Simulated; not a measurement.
# Co: what the fields show

Input

```
crystal:
  lattice:
    - [2.5200971126, 0.0, 0.0]
    - [-1.2600485563, 2.1824681195, 0.0]
    - [0.0, 0.0, 4.1167599708]
  atoms:
    - { symbol: Co, position: [0.3333333333, 0.6666666667, 0.740139], spin: 2.0 }
    - { symbol: Co, position: [0.6666666667, 0.3333333333, 0.259861], spin: 2.0 }
hamiltonian:
  xc: r2scan
  pseudopotentials: { kind: paw }
magnetization:
  spin_polarized: true
kpoints:
  mp_grid: { grid: [12, 12, 7] }
scf:
  occupations: { method: fermi_dirac, width: 0.05 }
output:
  forces: true
  stress: true
  eigenvalues: true
  write_density: true
  write_potential: true
  elf: true
  volumetric_format: npy
```

Command:

```sh
dft run input.yaml --threads 2 --pin off --max-ram 5632MiB --backend cpu --events-out ev --progress --plain --runs-dir out
```

Below, planes, directions and counts refer to the conventional cell (a = 2.52 Å, b = 2.52 Å, c = 4.12 Å, α = 90.00°, β = 90.00°, γ = 120.00°).

Space group P-3m1; a cell that goes back to a database of computed crystals (as listed there, or changed since), not necessarily the ambient phase; computed pressure about −11 GPa in this cell; spin-polarised.

Level of theory: Kohn-Sham DFT of a periodic cell, r2SCAN, built-in PAW.

The density is the valence pseudo-density of a PAW calculation; it isn't the true density close to the nuclei.

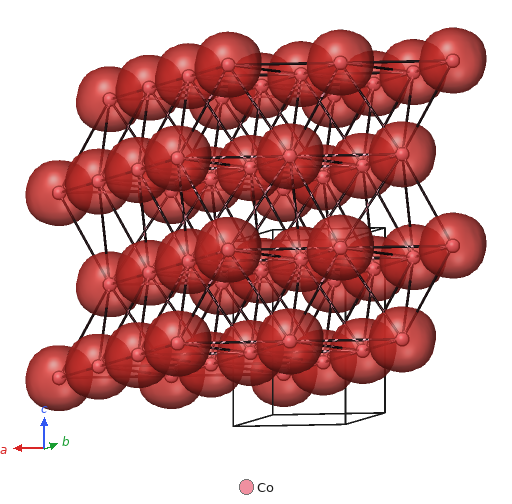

Figure 1. Isosurfaces of the magnetisation density (up minus down) at +0.2 (red) and −0.2 e/Å³ (blue), seen at an oblique angle. Sticks mark near contacts.

**Which atoms carry the moments, and with what signs?**

The largest spin moments sit on Co: +1.9 μB (×2) in one cell of 2 atoms: parallel moments (a ferromagnetic arrangement) in this solution. The cell of the calculation (2 atoms) carries 3.6 μB of net spin moment. Only one sign reaches the isovalue.

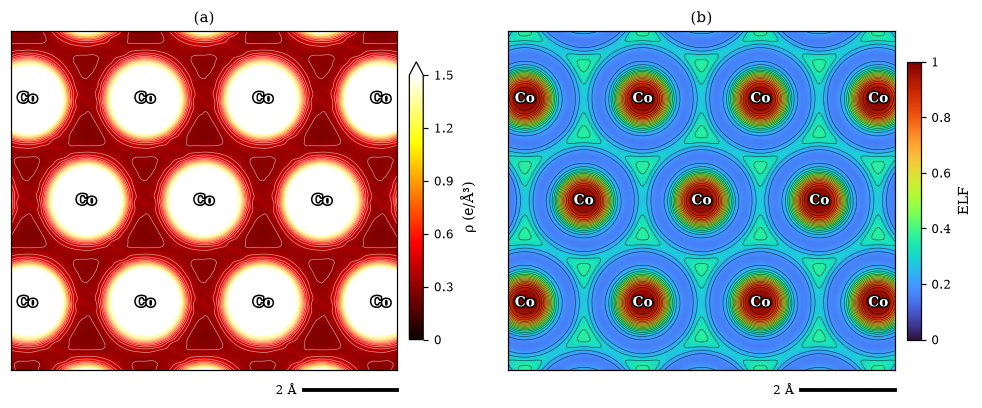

Figure 2. (a) valence pseudo-density; (b) electron localisation function on the (001) plane of the conventional cell.

**Read the bonding off the picture.**

Atoms in the plane: Co. Co–Co (2.52 Å): ρ is about 0.34 e/Å³ halfway; the ELF is about 0.30 at the midpoint: no shared electron pair shows on this line. Between the atoms the lowest density in this plane is 0.26 e/Å³. The features right at Co lie inside the PAW spheres, where the map follows smoothed inner orbitals and isn't to be read closely.

**Does the calculation give a band gap?**

It is gapless in this calculation (a metal or semimetal).

Run time: the r2SCAN single point behind this (2 atoms in its input) took 16 s on 2 threads of Arm Neoverse V2, with a peak memory of 0.46 GiB. The host was shared, so the time is rough. The program was a development build.
